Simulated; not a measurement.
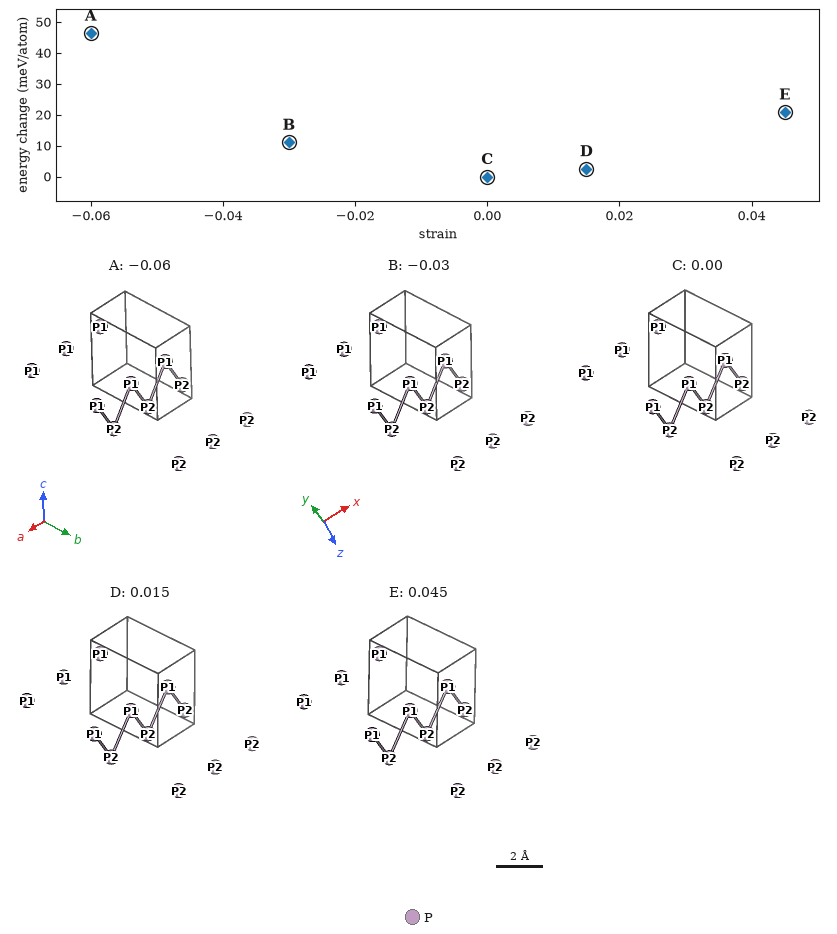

A scan of solid P (Imma): the cell is strained along x alone, with the atoms kept at their fractional coordinates. x, y and z are the Cartesian axes of the input. The lettered frames are marked on the plot. A ball-and-stick model of the cell of the calculation, repeated 3 × 2 × 1 with one cell outlined, seen slightly off an axis.

Computed with an electronic-structure code, DFT PBEsol+D3(BJ), scalar-relativistic, plane waves, PAW. Settings: plane-wave cutoff 420 eV; k-point mesh 24 × 24 × 24; occupations gaussian; smearing width 0.15 eV; no spin polarisation. Energies (free energies at the smearing named) are counted from the relaxed crystal.

**What does the scan show?**

Of the computed points the lowest is at the strain 0.00, 0.0 meV/atom. The end points stand at 46.4 meV/atom (−0.06) and 20.9 meV/atom (0.045). The distortion keeps the space group Imma. At the strain −0.06 the cell of the drawing goes a 3.391 → 3.341 Å, b 3.391 → 3.341 Å, c 3.391 → 3.341 Å, α 120.0° → 123.0°, β 90.0° → 88.3°, γ 120.0° → 119.0°.

The computed points:

| strain | energy change (meV/atom) |
| --- | --- |
| −0.060 | 46.4 |
| −0.030 | 11.1 |
| 0.000 | 0.0 |
| 0.015 | 2.6 |
| 0.045 | 20.9 |

Cost: 5 of the runs behind this (PBEsol+D3(BJ) single point; inputs of 2 atoms) needed 13 to 19 s of wall time each (median 15 s), on one thread of Intel Xeon 6975P-C (Granite Rapids). Launch command: `dft run input.yaml --threads 1 --pin off --max-ram 2560MiB --backend cpu --events-out ev --progress --plain --runs-dir out`. The hosts were shared, and the program was a development build.
